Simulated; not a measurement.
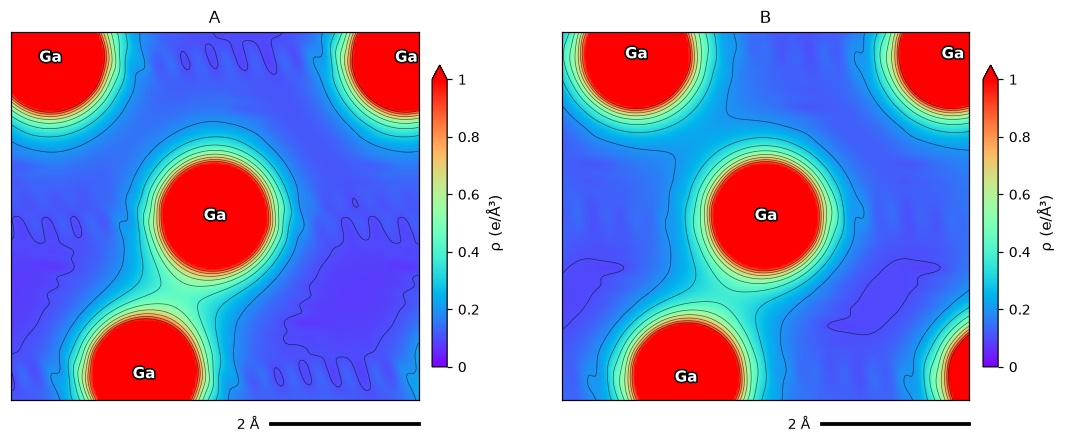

Ga. The valence charge density (pseudo) of two cells that differ in size and shape, on the (11̄0) plane of each (indices in the axes of the calculation cell), at one length scale and on one colour scale; one has 17.6 and the other 19.3 Å³ an atom.

All numbers below come from DFT LDA, scalar-relativistic, plane waves, PAW.

Core electrons are frozen (PAW), and the valence fields are smoothed inside the atomic spheres.

The larger cell:

```
Ga
1.0
     2.20858   -3.74550   -0.33129
     2.20858    3.74550   -0.33129
    -0.66586    0.00000    4.77200
Ga
4
Direct
  0.15602 0.84398 0.08450
  0.65602 0.34398 0.41550
  0.84398 0.15602 0.91550
  0.34398 0.65602 0.58450
```

The smaller cell: a = 4.351 Å, b = 4.351 Å, c = 4.286 Å, α = 94.44°, β = 94.44°, γ = 118.81°.

Question: Which panel shows the smaller cell, and what does the compression change?

Answer: Panel B is the smaller cell, by 9 % in volume. From the larger cell to the smaller, the shortest Ga–Ga contact goes from 2.35 to 2.44 Å, and the density at its midpoint from 0.44 to 0.38 e/Å³; the pressure goes from 1.7 to 5 GPa.

Of two timed runs behind this (LDA single point; inputs of 4 atoms), the shorter took 23 s of wall time and the longer 24 s, on 4 threads of Arm Neoverse N1. Launch command: `dft run input.yaml --threads 4 --pin off --max-ram 8192MiB --backend cpu --events-out ev --progress --plain --runs-dir out`. The hosts were shared, and the program was a development build.
